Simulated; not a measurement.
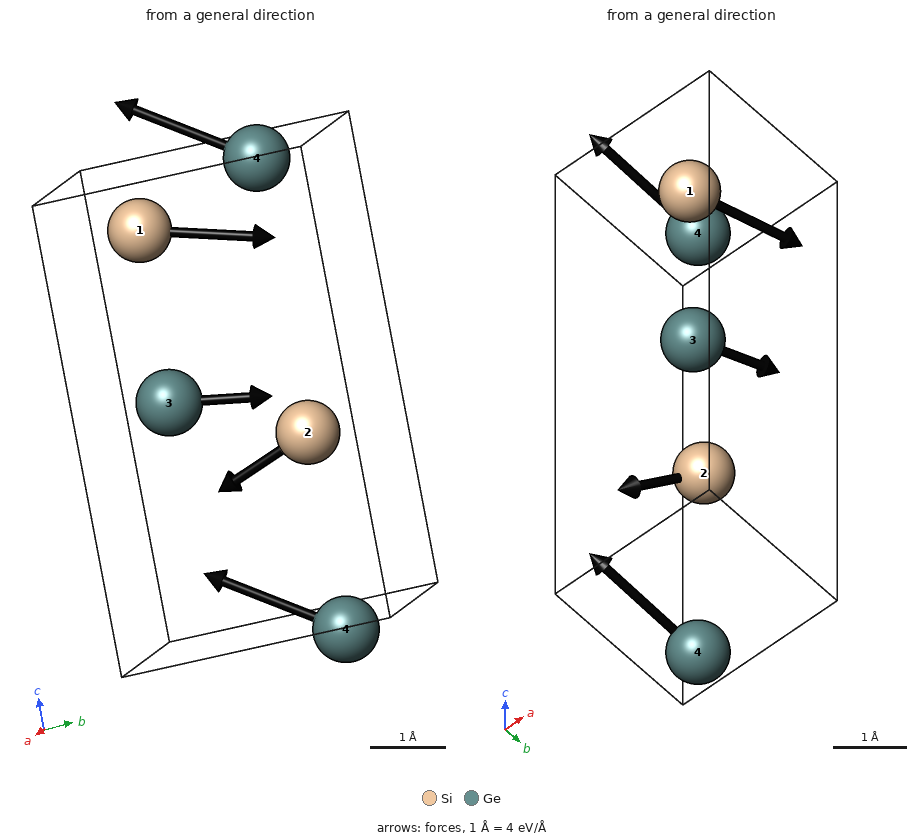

A spheres-only picture of a crystal structure, seen from two general directions. The edges of the simulation cell are marked. The arrows are the computed forces on the atoms.

System: SiGe. All computed values are from the program, DFT r2SCAN, scalar-relativistic, plane waves, PAW. Settings: E_cut = 500 eV, 12×12×4 k-mesh, Gaussian smearing of 0.05 eV, no spin polarisation.

Q: Does the picture show a structure at its energy minimum?

A: No. The atoms still feel forces of up to about 6.6 eV/Å, far above a usual threshold of 0.01 to 0.03 eV/Å.

Q: How do the mean forces compare between the elements?

A: Mean magnitudes: about Si 5.1 eV/Å, Ge 5.3 eV/Å.

Starting structure: a structure listed in the Materials Project. The cell was then strained or its atoms displaced on purpose. It was run through an electronic-structure code as a DFT input.

Time and hardware: the r2SCAN single point behind this (4 atoms in its input) needed 85 s on 2 threads of Intel Xeon at 2.5 GHz (Skylake/Cascade Lake), with a peak memory of 0.92 GiB. The host was shared with other jobs. The program was a development build.
